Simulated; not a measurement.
Single-point calculation, with input and output: TiAl

The run: single-point calculation of TiAl (Pmmm, 2 atoms in the cell). Method and program: DFT r2SCAN, scalar-relativistic, plane waves, PAW, no spin polarisation.

The structure derives from an entry of the Crystallography Open Database. It belongs to a series of runs on one base structure; here: strain +0.0375 x Voigt [1, -1, 0, 0, 0, 0], atoms carried along. Figures and captions count atoms from 1; the log counts them from 0 in places.

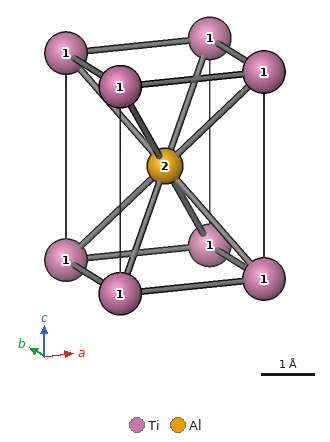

Figure 1. The structure as given in the input (ball-and-stick view of the cell of the calculation, seen slightly off an axis; atoms are numbered from 1 in the order of the input). An atom can appear more than once, as a periodic image. Near neighbours in the periodic cell (some may lie outside the picture): Ti has 8 Al at 2.85 Å and 4 Ti at 2.73 to 2.94 Å; Al has 4 Al at 2.73 to 2.94 Å and 8 Ti at 2.85 Å.

**Results in brief**

| quantity | value |
| --- | --- |
| outcome | converged |
| space group (tolerance 0.01 Å) | Pmmm (47) |
| electrons treated | 15 |
| free energy | −3045.6503 eV |
| Fermi energy | 10.950 eV |
| gap on the k-point mesh | none (metallic) |
| pressure | −1.53 GPa |
| largest force (length of the vector) | under 0.001 eV/Å |
| hardware | 1 thread of Intel Xeon @ 2.50GHz (Skylake/Cascade Lake), 189 GiB of memory available, shared host |
| wall time | 68 s |
| peak memory | 0.6 GiB |

**Input file**
```yaml
crystal:
  lattice:
    - [2.94369875, 0.0, 0.0]
    - [0.0, 2.73090125, 0.0]
    - [0.0, 0.0, 4.0591]
  atoms:
    - { symbol: Ti, position: [0.0, 0.0, 0.0] }
    - { symbol: Al, position: [0.5, 0.5, 0.5] }
basis:
  ecutwfc: 500
kpoints:
  mp_grid: { grid: [16, 16, 12] }
hamiltonian:
  xc: r2scan
scf:
  occupations: { method: gaussian, width: 0.15 }
output:
  forces: true
  stress: true
  eigenvalues: true
  write_density: true
  write_potential: true
  elf: true
  volumetric_format: npy
```

Run as:
```bash
dft run input.yaml --threads 1 --pin off --max-ram 2560MiB --backend cpu --events-out ev --progress --plain --runs-dir out
```

**The program's output**
```
Engine: dft, x86_64-unknown-linux-gnu
Pseudopotentials: kind: paw
Pseudopotential: Ti, paw, valence charge 12, recommended cutoff 500 eV (meta_gga), Ti.paw
Pseudopotential: Al, paw, valence charge 3, recommended cutoff 500 eV (meta_gga), Al.paw
Functional definition: r2SCAN
  parameter k0 = 0.174
  parameter k1 = 0.065
  parameter a1 = 4.9479
  exchange = r2scan_x(k0 = k0, k1 = k1, a1 = a1)
  correlation = r2scan_c
Crystal: 2 atoms, lattice volume = 32.631 Å³
Basis set: ecut = 500 eV, 829 PW (Γ), exchange–correlation on 96×80×120 points (64 copies of the dense FFT grid, shifted against one another)
Bands: 12, of which v1, the nominal top of the filled ones, is band 8 counted from 1 (7 counted from 0)
Symmetry: 8 space group operations
Space group: Pmmm (ITA 47), of the structure as read, at distance tolerance 3.2e-5 Å
k-points: 567 of 3072
Non-local potential: Ti, projectors of the file, l = 0: 3, l = 1: 2, l = 2: 3, l = 3: 1
Non-local potential: Al, projectors of the file, l = 0: 2, l = 1: 2, l = 2: 1
PAW form: soft (Blöchl's): semilocal exchange-correlation on the pseudo side does not see the compensation charge
PAW frozen core: Ti, regenerated for the run's functional (the file was generated under x = pbe(κ = 0.804, μ = 0.2195149727645171), c = pbe(β = 0.06672455060314922))
PAW frozen core: Al, regenerated for the run's functional (the file was generated under x = pbe(κ = 0.804, μ = 0.2195149727645171), c = pbe(β = 0.06672455060314922))
PAW one-centre angular grid: Ti, 590 points (default); XC on 160 Gauss nodes
PAW one-centre angular grid: Al, 302 points (default); XC on 160 Gauss nodes
Initial density: superposition of atomic densities (neutral atoms: chi_scale 0, normalization atom), corrected by the library's trained network
Initial wavefunctions: pseudopotential atomic-orbital guess
Functional: x = r2scan, c = r2scan; τ floored in thin density (d = 2e-4 eV/Å³)
SCF iter   1: F=—  HF=-3045.621225 eV  |F-HF|=—  |Δ(HF+E_count)|=         —  Δρ=1.21e-2  dr2=4.40e-2  dr2_τ=1.84e-2  ethr=1.77e-3  ⟨swp⟩=4.9  Hψ=34243  notcnv=0
preconditioner: auto → none  [metal: Δε(μ)=0.005 eV  Ē_g=5.735 eV  σ=0.150 eV  W_gap=0.02  n_scr=6 (ndim 8)  ℏωp=17.2 eV  f_vac=0.000  D(μ)=1.59/eV (n_scr^D=14)  sad-step TF]
SCF iter   2: F=—  HF=-3045.649572 eV  |F-HF|=—  |Δ(HF+E_count)|=   2.83e-2  Δρ=3.96e-3  dr2=3.48e-3  dr2_τ=6.77e-4  ethr=2.93e-4  ⟨swp⟩=2.8  Hψ=17342  notcnv=0  defer=60
SCF iter   3: F=—  HF=-3045.649952 eV  |F-HF|=—  |Δ(HF+E_count)|=   3.80e-4  Δρ=1.85e-3  dr2=7.96e-4  dr2_τ=4.54e-5  ethr=2.32e-5  ⟨swp⟩=2.4  Hψ=8743  notcnv=0  defer=60
SCF iter   4: F=—  HF=-3045.650282 eV  |F-HF|=—  |Δ(HF+E_count)|=   3.30e-4  Δρ=8.15e-4  dr2=2.41e-4  dr2_τ=1.77e-5  ethr=5.30e-6  ⟨swp⟩=2.8  Hψ=10493  notcnv=0  defer=60
SCF iter   5: F=—  HF=-3045.650281 eV  |F-HF|=—  |Δ(HF+E_count)|=   1.13e-6  Δρ=1.63e-4  dr2=2.99e-6  dr2_τ=3.62e-7  ethr=1.61e-6  ⟨swp⟩=2.2  Hψ=8173  notcnv=0  defer=60
SCF iter   6: F=—  HF=-3045.650284 eV  |F-HF|=—  |Δ(HF+E_count)|=   3.11e-6  Δρ=2.45e-5  dr2=9.80e-8  dr2_τ=6.27e-9  ethr=6.67e-10  ⟨swp⟩=5.9  Hψ=37006  notcnv=0
SCF iter   7: F=-3045.650284 eV  HF=-3045.650284 eV  |F-HF|=2.12e-9  |Δ(HF+E_count)|=   3.34e-8  Δρ=4.73e-6  dr2=3.77e-9  dr2_τ=2.81e-10  ethr=6.53e-10  ⟨swp⟩=4.8  Hψ=33839  notcnv=0
SCF 1 converged in 7 iterations: F = -3045.650284 eV  dr2 = 3.77e-9
  greatest PAW one-centre occupation: 1.001 electrons in one spin orbital (limit 2), on the Ti atom at site 0 (counted from 0), in its partial waves of l = 1
```

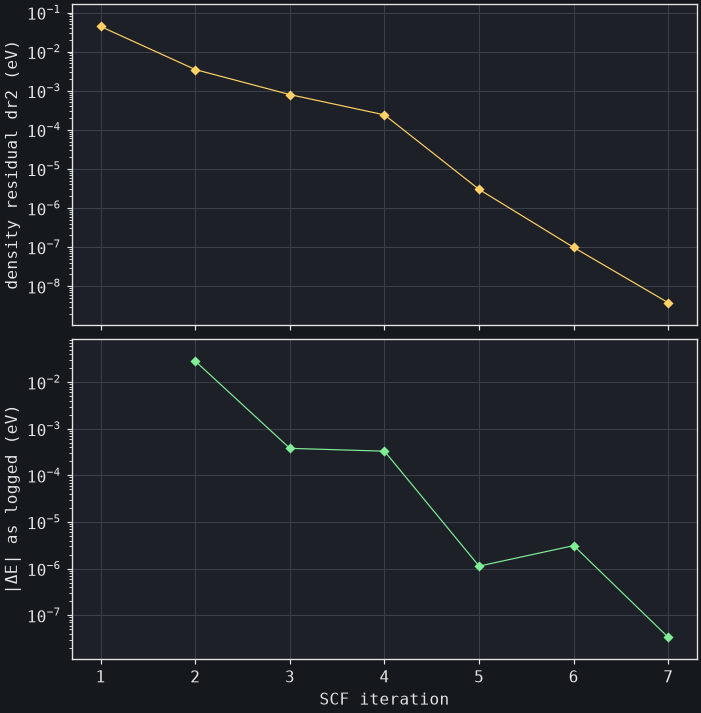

Figure 2. Convergence of the self-consistent field: density residual dr2 and size of the energy change against the SCF iteration. The residual falls at every step.

```
SCF converged after 7 iterations
Free energy (F): -3045.650284 eV
Harris-Foulkes:  -3045.650284 eV  (|F-HF|=2.12e-9)
Internal energy: -3045.631964 eV  (E = F + TS)
E sigma→0 (E₀):  -3045.641124 eV
Entropy (-TS):   -0.018320 eV (-9.160 meV/atom)
Fermi energy:    10.950156 eV
--- Per-component energies (eV) ---
  E_band       = -180.012765
  E_kinetic    = 296.627288
  E_local      = -1076.715002  (includes V_loc(G=0)·N_el)
  E_nonlocal   = 17.859580
  E_hartree    = 460.353581
  E_xc         = -130.082154
  E_vxc        = -164.489604  (∫ρ·V_xc dr)
  E_paw        = -1530.476640  (= ΣΔE_a)
  E_vpaw       = -184.330015  (= ΣTr[D̂ρ^β])
  E_aug_tail   = 0.000095  (compensation charges beyond the density's cutoff)
  E_vtau       = 10.328165  (kinetic-family band-sum trace: ∫τ·v_τ [+ j·A + Jᵃ·Aᵃ] dr)
  E_ewald      = -1082.885147
  E_core_change = -0.313565  (= ΣΔE_core)
  E_smearing   = -0.018320  (= −TS)
  E_closure    = 0.000000  (closes the sum)
  Σ components = -3045.650284   (vs F -3045.650284, Δ=0.00e0)
--- Forces (eV/Å), atoms counted from 1 ---
  atom   1  Ti    -0.00000000    -0.00000000     0.00000000
  atom   2  Al     0.00000000     0.00000000     0.00000000
  max |Σ_I F_I| component: 7.15e-31 eV/Å
--- Stress (GPa, compression-positive) ---
       -6.921796       0.000000       0.000000
        0.000000       3.807376       0.000000
        0.000000       0.000000      -1.483374
  P = ⅓ Tr σ = -1.5326 GPa (-15.326 kbar)
--- Band table (eV; the first three rows and the last of 567) ---
  k-point 0: bands = ["-48.1077", "-23.4464", "-23.1158", "-22.8657", "1.3429", "8.9727", "9.9213", "10.4715", "12.8946", "13.5711", "14.5468", "17.4392"]
  k-point 1: bands = ["-48.1076", "-23.4477", "-23.1158", "-22.8656", "1.4103", "8.6202", "9.9320", "10.6803", "12.8547", "13.5507", "14.5477", "17.6570"]
  k-point 2: bands = ["-48.1075", "-23.4512", "-23.1156", "-22.8655", "1.6087", "7.8795", "9.9636", "11.0292", "12.7513", "13.4962", "14.5504", "18.2521"]
  k-point 566: bands = ["-47.9830", "-23.4761", "-23.3713", "-23.3391", "8.3373", "8.4938", "8.5369", "12.9918", "13.2844", "13.6236", "14.9348", "15.1565"]
```

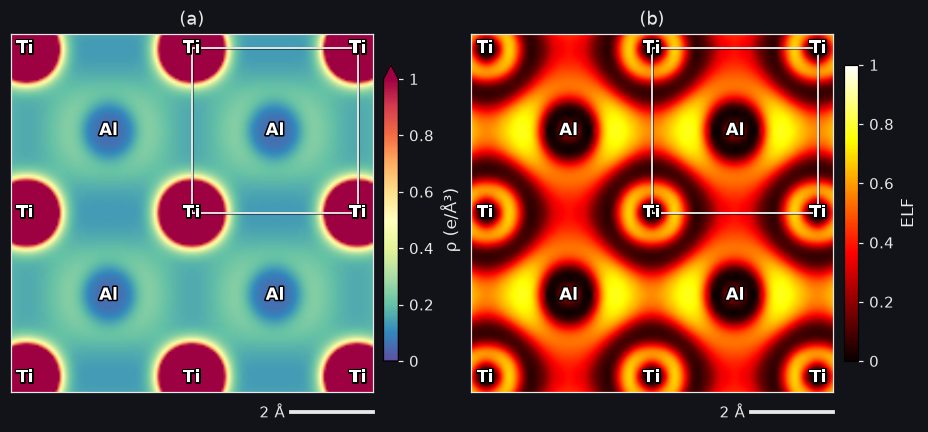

Figure 3. (a) valence pseudo-density; (b) ELF on the (110) plane of the conventional cell. Ti–Al (2.85 Å): the density is about 0.2 e/Å³ at the midpoint; the ELF is about 0.40 at the midpoint, which marks nearly free electrons, as in a simple metal. Away from the nuclei the density in this plane falls to 0.13 e/Å³ at its lowest. The strong features right at Ti lie inside the PAW spheres (semicore, d or f shells) and say nothing about bonding. The fields are those of the smooth PAW valence density.

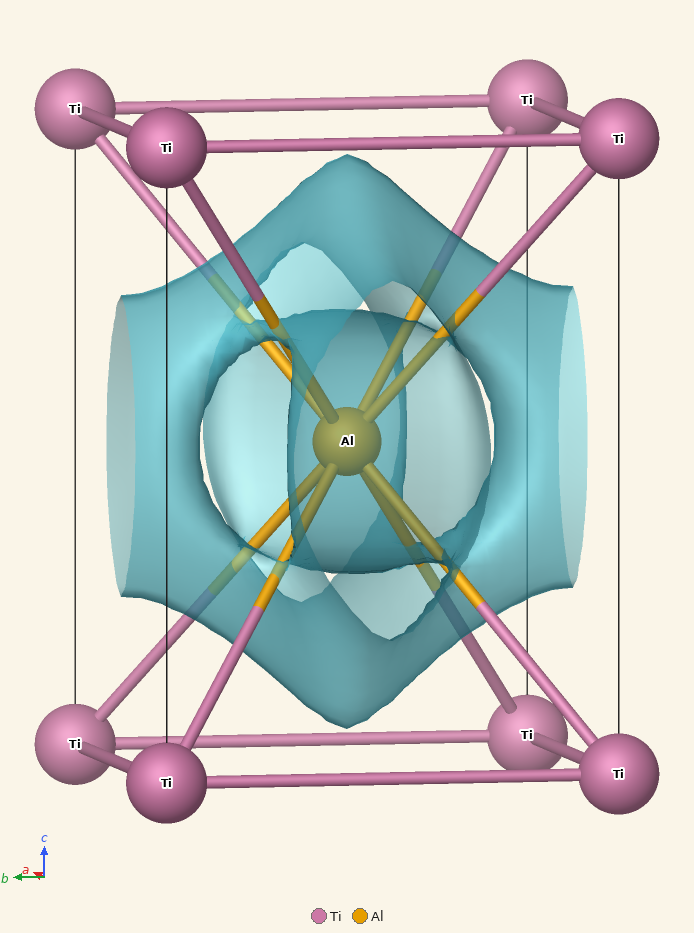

Figure 4. Isosurface of the electron localisation function at 0.6 (cyan), seen at an oblique angle. Core shells and regions of very low density are left out. Sticks mark near contacts. The outline is the cell set on symmetry axes. Values along some short contacts: Al–Al (2.73 Å): the ELF peaks at about 0.75 between the atoms, as expected for localised, shared-pair bonding. Ti–Ti (2.73 Å): the ELF is about 0.35 at the midpoint, as expected for metallic bonding.
